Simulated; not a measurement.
Single-point calculation of Ti₂Co

System: Ti₂Co (Fd-3m, 6 atoms in the cell).
Method: DFT PBEsol, scalar-relativistic, plane waves, PAW, spin-polarised.

The structure derives from an entry of the Crystallography Open Database. Figures and captions count atoms from 1; the log counts them from 0 in places.

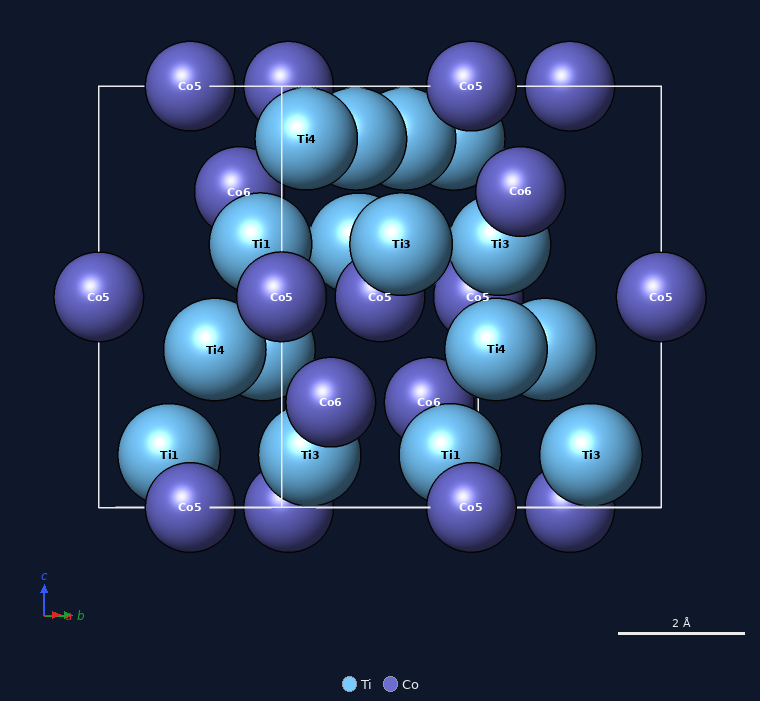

The structure as given in the input (spheres-only view of the cell 4 times as large as that of the calculation, set on its symmetry axes, seen at an oblique angle; atoms are numbered from 1 in the order of the input). An atom can appear more than once, as a periodic image.

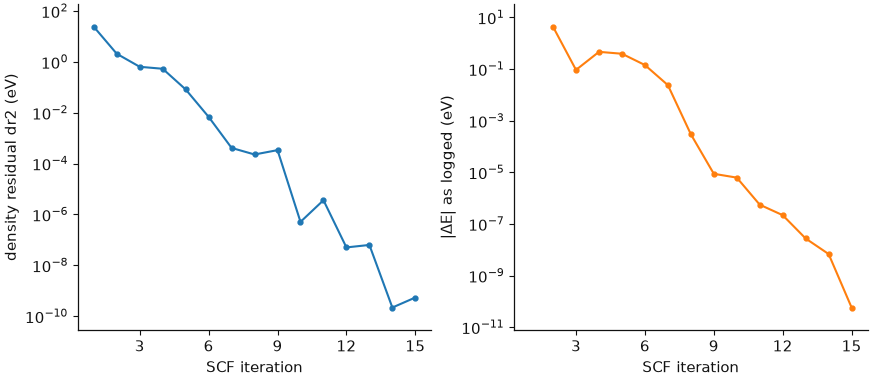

Convergence of the self-consistent field: density residual dr2 and size of the energy change against the SCF iteration. The residual falls unevenly and jumps up by a factor of two or more 2 times on the way down.

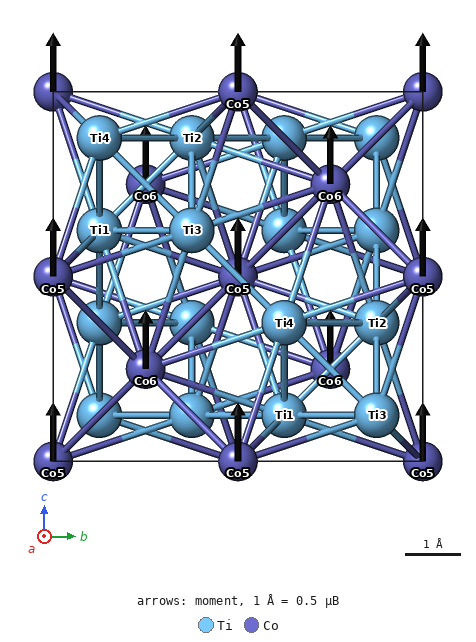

Magnetic moments of the sites as black arrows (ball-and-stick view of the cell 4 times as large as that of the calculation, set on its symmetry axes, along the a axis; atoms are numbered from 1 in the order of the input); small moments hardly show. The run is collinear, so the axis drawn is arbitrary. Site moments: Co5, Co6 (0.54 μB). They are counted near the atoms and needn't add up to the moment of the cell.

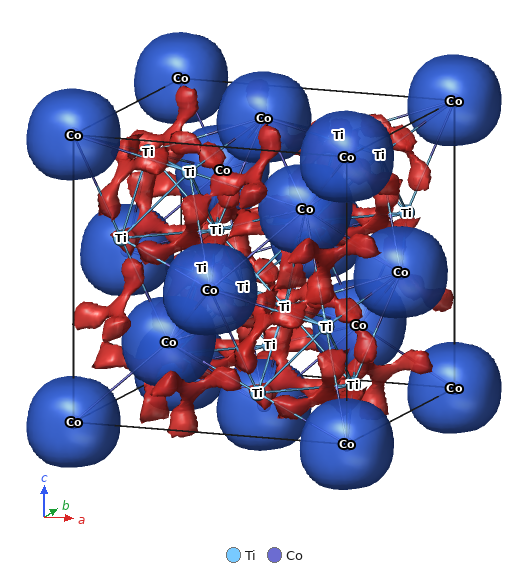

Isosurfaces of the spin density (up minus down) at +0.005 (blue) and −0.005 e/Å³ (red), seen slightly off an axis. Sticks mark near contacts. The outline is the cell set on symmetry axes. The cell of the calculation (6 atoms) carries 1.1 μB net. In a PAW calculation such maps are meaningful between the atoms, not at the nuclei.

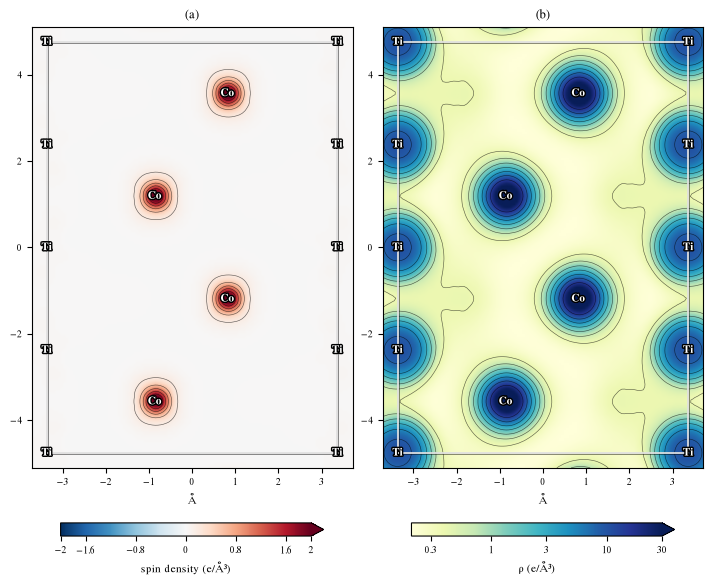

(a) spin density (up minus down); (b) valence charge density (pseudo) on the (101) plane of the conventional cell. Atoms in the plane: Ti and Co. Ti–Ti (2.38 Å): the density is about 0.39 e/Å³ at the midpoint. Ti–Co (2.79 Å): ρ is about 0.25 e/Å³ halfway. Co–Co (2.91 Å): ρ is about 0.21 e/Å³ halfway. Away from the nuclei the density in this plane falls to 0.2 e/Å³ at its lowest. The cell of the calculation (6 atoms) carries 1.1 μB net.

The input and output of the run follow.

### Input file
```yaml
crystal:
  lattice:
    - [0.0, 3.365, 3.365]
    - [3.365, 0.0, 3.365]
    - [3.365, 3.365, 0.0]
  atoms:
    - { symbol: Ti, position: [0.125, 0.125, 0.125] }
    - { symbol: Ti, position: [0.625, 0.125, 0.125] }
    - { symbol: Ti, position: [0.125, 0.125, 0.625] }
    - { symbol: Ti, position: [0.125, 0.625, 0.125] }
    - { symbol: Co, position: [0.5, 0.5, 0.5], spin: 0.65 }
    - { symbol: Co, position: [0.75, 0.75, 0.75], spin: 0.65 }
basis:
  ecutwfc: 420
kpoints:
  mp_grid: { grid: [10, 10, 10] }
hamiltonian:
  xc: pbesol
scf:
  occupations: { method: gaussian, width: 0.1 }
output:
  forces: true
  stress: true
  eigenvalues: true
  populations: true
  write_density: true
  write_potential: true
  elf: true
  volumetric_format: npy
magnetization:
  spin_polarized: true
```

Run as:
```bash
dft run input.yaml --threads 1 --pin off --max-ram 2560MiB --backend cpu --events-out ev --progress --plain --runs-dir out
```

### Log
```
Engine: dft, x86_64-unknown-linux-gnu
Pseudopotentials: kind: paw
Pseudopotential: Ti, paw, valence charge 12, recommended cutoff 420 eV (normal), Ti.paw
Pseudopotential: Co, paw, valence charge 17, recommended cutoff 420 eV (normal), Co.paw
Functional definition: PBEsol
  exchange = pbesol_x
  correlation = pbesol_c
Crystal: 6 atoms, lattice volume = 76.205 Å³
Basis set: ecut = 420 eV, 1459 PW (Γ), exchange–correlation on 64×64×64 points (8 copies of the dense FFT grid, shifted against one another)
Bands: 50, of which v1, the nominal top of the filled ones, is band 41 counted from 1 (40 counted from 0)
Symmetry: 48 space group operations
Space group: Fd-3m (ITA 227), of the structure as read, at distance tolerance 4.2e-5 Å
Magnetic group: BNS 227.128 (UNI 1630), of the structure as read, at distance tolerance 4.2e-5 Å
k-points: 47 of 1000
Non-local potential: Ti, projectors of the file, l = 0: 3, l = 1: 2, l = 2: 3, l = 3: 1
Non-local potential: Co, projectors of the file, l = 0: 3, l = 1: 2, l = 2: 3, l = 3: 1
PAW form: soft (Blöchl's): semilocal exchange-correlation on the pseudo side does not see the compensation charge
PAW frozen core: Ti, regenerated for the run's functional, and the local potential with it (the file was generated under x = pbe(κ = 0.804, μ = 0.2195149727645171), c = pbe(β = 0.06672455060314922))
PAW frozen core: Co, regenerated for the run's functional, and the local potential with it (the file was generated under x = pbe(κ = 0.804, μ = 0.2195149727645171), c = pbe(β = 0.06672455060314922))
PAW one-centre angular grid: Ti, 590 points (default); XC on 64 Gauss nodes
PAW one-centre angular grid: Co, 590 points (default); XC on 64 Gauss nodes
Initial density: superposition of atomic densities (chi_scale 0.1, normalization cell)
Starting moments: Σ|m| = 1.3 μB on 2 of 6 sites
Initial wavefunctions: pseudopotential atomic-orbital guess
Functional: x = pbesol(κ = 0.804, μ = 0.12345679012345678), c = pbesol(β = 0.046)
SCF iter   1: F=—  HF=-20082.033189 eV  |F-HF|=—  |Δ(HF+E_count)|=         —  Δρ=1.53e-1 (↑3.39e-2 ↓1.53e-1)  dr2=2.39e1  dr2_m=3.04e0  M=2.744 μB ∫|m|=3.160 μB  β_m=0.30  ethr=3.10e-3  ⟨swp⟩=4.7  Hψ=15370  notcnv=0  defer=1
Mixer restart at iter 1: flushing history
preconditioner: auto → Kerker (q_TF=auto, 2.762 Å⁻¹)  [metal: Δε(μ)=0.004 eV  Ē_g=3.618 eV  σ=0.100 eV  W_gap=0.02  n_scr=26 (ndim 8)  ℏωp=24.8 eV  f_vac=0.000  D(μ)=5.12/eV (n_scr^D=58)]
spin=Collinear: Kerker preconditioning applied to the charge; magnetization (m = ρ↑ − ρ↓) channel mixes plain (no charge-response kernel on spin).
SCF iter   2: F=—  HF=-20077.671332 eV  |F-HF|=—  |Δ(HF+E_count)|=    4.36e0  Δρ=5.36e-2 (↑5.36e-2 ↓4.89e-2)  dr2=2.08e0  dr2_m=1.51e0  M=2.487 μB ∫|m|=3.126 μB  β_m=0.35  ethr=3.10e-3  ⟨swp⟩=3.0  Hψ=10476  notcnv=0  defer=203
SCF iter   3: F=—  HF=-20077.578109 eV  |F-HF|=—  |Δ(HF+E_count)|=   9.32e-2  Δρ=2.35e-2 (↑2.35e-2 ↓1.63e-2)  dr2=6.39e-1  dr2_m=1.48e-1  M=2.143 μB ∫|m|=2.827 μB  β_m=0.45  ethr=2.54e-3  ⟨swp⟩=2.6  Hψ=7245  notcnv=0  defer=201
SCF iter   4: F=—  HF=-20078.045126 eV  |F-HF|=—  |Δ(HF+E_count)|=   4.67e-1  Δρ=3.13e-2 (↑7.78e-3 ↓3.13e-2)  dr2=5.35e-1  dr2_m=2.07e-1  M=1.590 μB ∫|m|=2.264 μB  β_m=0.36  ethr=7.79e-4  ⟨swp⟩=2.1  Hψ=6853  notcnv=0  defer=201
SCF iter   5: F=—  HF=-20078.439187 eV  |F-HF|=—  |Δ(HF+E_count)|=   3.94e-1  Δρ=8.07e-3 (↑8.07e-3 ↓4.80e-3)  dr2=8.24e-2  dr2_m=1.08e-2  M=1.536 μB ∫|m|=2.071 μB  β_m=0.57  ethr=6.52e-4  ⟨swp⟩=2.1  Hψ=6943  notcnv=0  defer=201
SCF iter   6: F=—  HF=-20078.582869 eV  |F-HF|=—  |Δ(HF+E_count)|=   1.44e-1  Δρ=3.65e-3 (↑2.89e-3 ↓3.65e-3)  dr2=6.87e-3  dr2_m=5.77e-3  M=1.251 μB ∫|m|=1.651 μB  β_m=0.79  ethr=1.01e-4  ⟨swp⟩=2.0  Hψ=7612  notcnv=0  defer=211
SCF iter   7: F=—  HF=-20078.606851 eV  |F-HF|=—  |Δ(HF+E_count)|=   2.40e-2  Δρ=1.28e-3 (↑1.28e-3 ↓6.80e-4)  dr2=4.13e-4  dr2_m=6.02e-4  M=1.157 μB ∫|m|=1.477 μB  β_m=0.89  ethr=8.38e-6  ⟨swp⟩=2.1  Hψ=8960  notcnv=0  defer=211
SCF iter   8: F=—  HF=-20078.607152 eV  |F-HF|=—  |Δ(HF+E_count)|=   3.00e-4  Δρ=8.12e-4 (↑8.12e-4 ↓2.62e-4)  dr2=2.28e-4  dr2_m=1.90e-4  M=1.139 μB ∫|m|=1.432 μB  β_m=0.95  ethr=5.03e-7  ⟨swp⟩=2.0  Hψ=6181  notcnv=0  defer=211
SCF iter   9: F=—  HF=-20078.607143 eV  |F-HF|=—  |Δ(HF+E_count)|=   8.81e-6  Δρ=3.44e-4 (↑3.10e-4 ↓3.44e-4)  dr2=3.38e-4  dr2_m=4.24e-6  M=1.139 μB ∫|m|=1.419 μB  β_m=0.89  ethr=2.78e-7  ⟨swp⟩=2.0  Hψ=6285  notcnv=0  defer=211
SCF iter  10: F=—  HF=-20078.607149 eV  |F-HF|=—  |Δ(HF+E_count)|=   6.27e-6  Δρ=6.06e-5 (↑6.06e-5 ↓4.99e-5)  dr2=5.11e-7  dr2_m=1.95e-6  M=1.138 μB ∫|m|=1.413 μB  β_m=0.95  ethr=2.78e-7  ⟨swp⟩=2.0  Hψ=6166  notcnv=0  defer=211
SCF iter  11: F=—  HF=-20078.607150 eV  |F-HF|=—  |Δ(HF+E_count)|=   5.60e-7  Δρ=6.45e-5 (↑1.79e-5 ↓6.45e-5)  dr2=3.63e-6  dr2_m=4.87e-7  M=1.139 μB ∫|m|=1.413 μB  β_m=0.95  ethr=6.23e-10  ⟨swp⟩=2.0  Hψ=8638  notcnv=0  defer=211
SCF iter  12: F=—  HF=-20078.607150 eV  |F-HF|=—  |Δ(HF+E_count)|=   2.20e-7  Δρ=1.80e-5 (↑1.80e-5 ↓9.40e-6)  dr2=5.06e-8  dr2_m=1.20e-7  M=1.139 μB ∫|m|=1.413 μB  β_m=0.97  ethr=6.23e-10  ⟨swp⟩=2.0  Hψ=8639  notcnv=0  defer=211
SCF iter  13: F=—  HF=-20078.607150 eV  |F-HF|=—  |Δ(HF+E_count)|=   2.75e-8  Δρ=6.99e-6 (↑2.23e-6 ↓6.99e-6)  dr2=6.33e-8  dr2_m=5.33e-9  M=1.139 μB ∫|m|=1.413 μB  β_m=0.97  ethr=6.17e-11  ⟨swp⟩=2.0  Hψ=7505  notcnv=0  defer=211
SCF iter  14: F=—  HF=-20078.607150 eV  |F-HF|=—  |Δ(HF+E_count)|=   6.87e-9  Δρ=6.31e-7 (↑6.31e-7 ↓2.75e-7)  dr2=2.19e-10  dr2_m=7.68e-11  M=1.140 μB ∫|m|=1.413 μB  β_m=0.99  ethr=6.17e-11  ⟨swp⟩=2.0  Hψ=6117  notcnv=0  defer=211
SCF iter  15: F=-20078.607150 eV  HF=-20078.607150 eV  |F-HF|=4.62e-10  |Δ(HF+E_count)|=  5.82e-11  Δρ=7.27e-7 (↑1.88e-7 ↓7.27e-7)  dr2=5.43e-10  dr2_m=1.06e-10  M=1.140 μB ∫|m|=1.413 μB  ethr=1.00e-12  ⟨swp⟩=10.1  Hψ=23710  notcnv=0
SCF 1 converged in 15 iterations: F = -20078.607150 eV  dr2 = 5.43e-10
  greatest PAW one-centre occupation: 1.000 electrons in one spin orbital (limit 2), on the Co atom at site 5 (counted from 0), in its partial waves of l = 0
SCF converged after 15 iterations
Magnetization: 1.1395 μB (41.5698 up, 40.4302 down)
Absolute magnetization: 1.4299 μB (∫|ρ↑−ρ↓|, with the PAW one-centre terms)
Spin contamination: 0.0645 ħ² per cell (⟨S²⟩ above its minimum at these occupations)
Per-site moments (μB) at R_I (Å): [(0.0330688537267912, 0.981508406460752), (0.03306885372679117, 0.981508406460752), (0.03306885372679127, 0.981508406460752), (0.033068853726791324, 0.981508406460752), (0.5386285929541899, 1.1509206245156731), (0.5386285929541896, 1.1509206245156731)]
Free energy (F): -20078.607150 eV
Harris-Foulkes:  -20078.607150 eV  (|F-HF|=4.62e-10)
Internal energy: -20078.562755 eV  (E = F + TS)
E sigma→0 (E₀):  -20078.584952 eV
Entropy (-TS):   -0.044395 eV (-7.399 meV/atom)
Fermi energy:    17.064326 eV
--- Per-component energies (eV) ---
  E_band       = -937.629999
  E_kinetic    = 2032.336269
  E_local      = -8945.189108  (includes V_loc(G=0)·N_el)
  E_nonlocal   = 952.905934
  E_hartree    = 3797.519252
  E_xc         = -711.517289
  E_vxc        = -907.424441  (∫ρ·V_xc dr)
  E_paw        = -7060.746157  (= ΣΔE_a)
  E_vpaw       = -1665.299035  (= ΣTr[D̂ρ^β])
  E_aug_tail   = 0.000560  (compensation charges beyond the density's cutoff)
  E_ewald      = -10144.806592
  E_core_change = 0.934376  (= ΣΔE_core)
  E_smearing   = -0.044395  (= −TS)
  E_closure    = 0.000000  (closes the sum)
  Σ components = -20078.607150   (vs F -20078.607150, Δ=0.00e0)
--- Forces (eV/Å), atoms counted from 1 ---
  atom   1  Ti     0.00000000    -0.00000000     0.00000000
  atom   2  Ti     0.00000000     0.00000000    -0.00000000
  atom   3  Ti     0.00000000    -0.00000000     0.00000000
  atom   4  Ti     0.00000000    -0.00000000     0.00000000
  atom   5  Co     0.00000000     0.00000000     0.00000000
  atom   6  Co    -0.00000000     0.00000000     0.00000000
  max |Σ_I F_I| component: 6.94e-18 eV/Å
--- Stress (GPa, compression-positive) ---
       15.991298       0.000000       0.000000
       -0.000000      15.991298       0.000000
       -0.000000      -0.000000      15.991298
  P = ⅓ Tr σ = 15.9913 GPa (159.913 kbar)
--- Band table (eV; the first three rows and the last of 94) ---
  k-point 0 ↑: bands = ["-77.4452", "-77.4412", "-40.8433", "-40.8433", "-40.8433", "-40.8275", "-40.8275", "-40.8275", "-38.9651", "-38.2360", "-38.2360", "-38.2360", "-17.1745", "-15.7138", "-15.7138", "-15.7138", "-15.2401", "-15.2401", "-14.1548", "-14.1548", "-14.1548", "-13.9217", "-13.9217", "-13.9217", "10.5113", "12.6897", "14.3688", "14.3688", "14.3688", "14.7285", "14.7285", "14.7285", "15.3428", "15.3428", "15.7691", "15.7691", "15.7691", "15.8645", "15.8645", "16.9640", "16.9640", "16.9640", "16.9922", "16.9922", "21.0819", "21.0819", "21.0819", "21.3568", "21.3568", "21.3568"]
  k-point 1 ↑: bands = ["-77.4451", "-77.4413", "-40.8434", "-40.8434", "-40.8432", "-40.8277", "-40.8273", "-40.8273", "-38.9524", "-38.2502", "-38.2361", "-38.2361", "-17.1289", "-15.7033", "-15.6924", "-15.6924", "-15.2304", "-15.2304", "-14.1821", "-14.1821", "-14.1547", "-13.9918", "-13.9307", "-13.9307", "10.6306", "12.7983", "14.4007", "14.4007", "14.4088", "14.5647", "14.7753", "14.7753", "15.3701", "15.3701", "15.7826", "15.7826", "15.8116", "15.8928", "15.8928", "16.9489", "16.9604", "16.9604", "17.0337", "17.0337", "20.7472", "20.8602", "20.8602", "21.0642", "21.1136", "21.1136"]
  k-point 2 ↑: bands = ["-77.4449", "-77.4415", "-40.8438", "-40.8438", "-40.8432", "-40.8283", "-40.8270", "-40.8270", "-38.9165", "-38.2902", "-38.2364", "-38.2364", "-17.0034", "-15.6664", "-15.6368", "-15.6368", "-15.1956", "-15.1956", "-14.2696", "-14.2696", "-14.1909", "-14.1545", "-13.9476", "-13.9476", "10.9783", "13.0855", "14.2194", "14.4785", "14.4785", "14.5195", "14.9084", "14.9084", "15.4102", "15.4102", "15.8315", "15.8529", "15.8529", "15.9686", "15.9686", "16.9048", "16.9102", "16.9102", "17.2256", "17.2256", "19.8215", "20.1651", "20.1651", "20.7154", "20.9445", "20.9445"]
  k-point 46 ↓: bands = ["-76.8175", "-76.8175", "-40.2358", "-40.2358", "-40.2240", "-40.2240", "-40.2127", "-40.2127", "-38.5766", "-38.5766", "-38.2049", "-38.2049", "-15.9530", "-15.9530", "-15.2658", "-15.2658", "-14.8941", "-14.8941", "-14.8478", "-14.8478", "-14.4150", "-14.4150", "-14.1071", "-14.1071", "13.5212", "13.5212", "14.5488", "14.5488", "15.3799", "15.3799", "15.5098", "15.5098", "15.9477", "15.9477", "16.0378", "16.0378", "16.4142", "16.4142", "16.8696", "16.8696", "16.9618", "16.9618", "17.9976", "17.9976", "18.4779", "18.4779", "18.9801", "18.9801", "19.7278", "19.7278"]
--- Löwdin populations: 6 sites ---
  site symbol       q [e]    m [muB]
     0     Ti     11.9699     0.0230
     1     Ti     11.9699     0.0230
     2     Ti     11.9699     0.0230
     3     Ti     11.9699     0.0230
     4     Co     16.6783     0.5420
     5     Co     16.6783     0.5420
  spilling = 0.009313 (of n_electrons = 82.000000)
```

### File populations.tsv
```
# site	symbol	l	j	q_up	q_dn
# orbitals = lowdin
# n_electrons = 82.000000
# spilling = 0.009313
0	Ti	0_3S	-	0.929384	0.928522
0	Ti	0_4S	-	0.422302	0.430721
0	Ti	1_3P	-	2.975105	2.975379
0	Ti	2_3D	-	1.669668	1.638849
1	Ti	0_3S	-	0.929384	0.928522
1	Ti	0_4S	-	0.422302	0.430721
1	Ti	1_3P	-	2.975105	2.975379
1	Ti	2_3D	-	1.669668	1.638849
2	Ti	0_3S	-	0.929384	0.928522
2	Ti	0_4S	-	0.422302	0.430721
2	Ti	1_3P	-	2.975105	2.975379
2	Ti	2_3D	-	1.669668	1.638849
3	Ti	0_3S	-	0.929384	0.928522
3	Ti	0_4S	-	0.422302	0.430721
3	Ti	1_3P	-	2.975105	2.975379
3	Ti	2_3D	-	1.669668	1.638849
4	Co	0_3S	-	0.992219	0.992353
4	Co	0_4S	-	0.415636	0.412566
4	Co	1_3P	-	2.998154	2.998244
4	Co	2_3D	-	4.204176	3.664975
5	Co	0_3S	-	0.992219	0.992353
5	Co	0_4S	-	0.415636	0.412566
5	Co	1_3P	-	2.998154	2.998244
5	Co	2_3D	-	4.204176	3.664975
```

### Summary

```csv
quantity,value
outcome,converged
space group (tolerance 0.01 Å),Fd-3m (227)
electrons treated,82
free energy,−20078.6071 eV
Fermi energy,17.064 eV
gap on the k-point mesh,none (metallic)
net moment of the cell,1.14 μB
integrated absolute moment,1.43 μB
pressure,15.99 GPa
largest force (length of the vector),under 0.001 eV/Å
hardware,"1 thread of Intel Xeon @ 2.70GHz, 189 GiB of memory available, shared host"
wall time,56 s
peak memory,0.61 GiB
```

The cell is under a pressure of 16.0 GPa at this level, so it is not at its volume of zero pressure.
